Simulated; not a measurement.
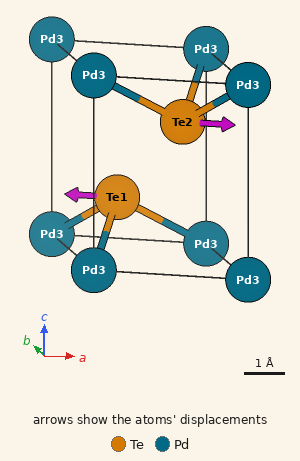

The lowest optical mode of solid Te₂Pd, space group P-3m1 (No. 164), at the zone centre. Displacements are drawn as purple arrows; their common scale and sign are arbitrary. The picture is a ball-and-stick view of the cell of the calculation, seen slightly off an axis.

Level of theory: DFT PBEsol, scalar-relativistic, plane waves, PAW. Set-up: plane-wave cutoff 420 eV; k-point mesh 12 × 12 × 8; occupations fermi dirac; smearing width 0.15 eV; no spin polarisation.

The frequencies depend somewhat on the k-mesh and the smearing.

Q: Is the structure stable against all modes at this point?

A: Yes: this softest mode has a real frequency, and so have all others here. That speaks for this wave vector alone: the rest of the zone wasn't checked in this run. This is the E_g mode (doubly degenerate; one member of the set is drawn) at 80 cm⁻¹, the lowest optical level, Raman-active by symmetry. The Pd atoms stay at rest; all motion is along a; atoms of one kind move against one another, with no net shift of their sublattice.

The PBEsol phonon run behind this took 4.9 min on one thread of Arm Neoverse V2, with a peak memory of 2.2 GiB. Launch command: `dft run input.yaml --threads 1 --pin off --max-ram 4096MiB --backend cpu --events-out ev --progress --plain --runs-dir out`. The host was shared, and the program was a development build.
